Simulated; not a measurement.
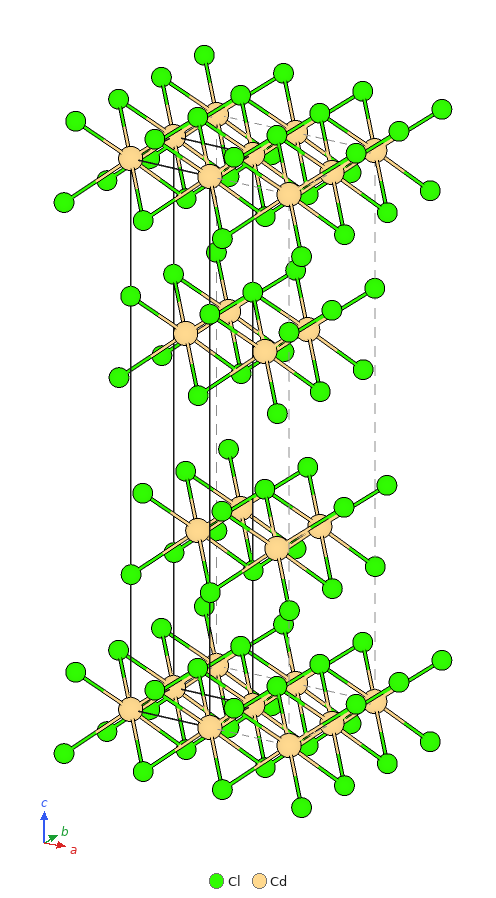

Drawn in the ball-and-stick manner and seen slightly off an axis. A block of 2×2×1 cells is shown, with one drawn cell (a repeat of the simulation cell) in solid outline. A few atoms beyond the faces are included.

The composition is CdCl₂.

> Give the coordination environment of Cl.

Three Cd in a trigonal pyramidal arrangement.

> Give the coordination environment of Cd.

Six Cl in an octahedral arrangement.

> From which higher-symmetry structure does this one deviate slightly?

Strictly the space group is Cm (No. 8, within 0.01 Å). It is a distorted form of a rhombohedral (trigonal R) structure, space group R-3m (No. 166) within 0.25 Å: cadmium chloride (CdCl₂) type.

Its origin is a structure as deposited in the Crystallography Open Database. The cell was then strained or its atoms displaced on purpose. The program was used for an electronic-structure calculation on it.

Timing: the PBE single point behind this (3 atoms in its input) took 20 s on one thread (processor not recorded). Launch command: `dft run input.yaml --threads 1 --pin off --max-ram 1331MiB --backend cpu --events-out ev --progress --plain --runs-dir out`. The program was a development build.
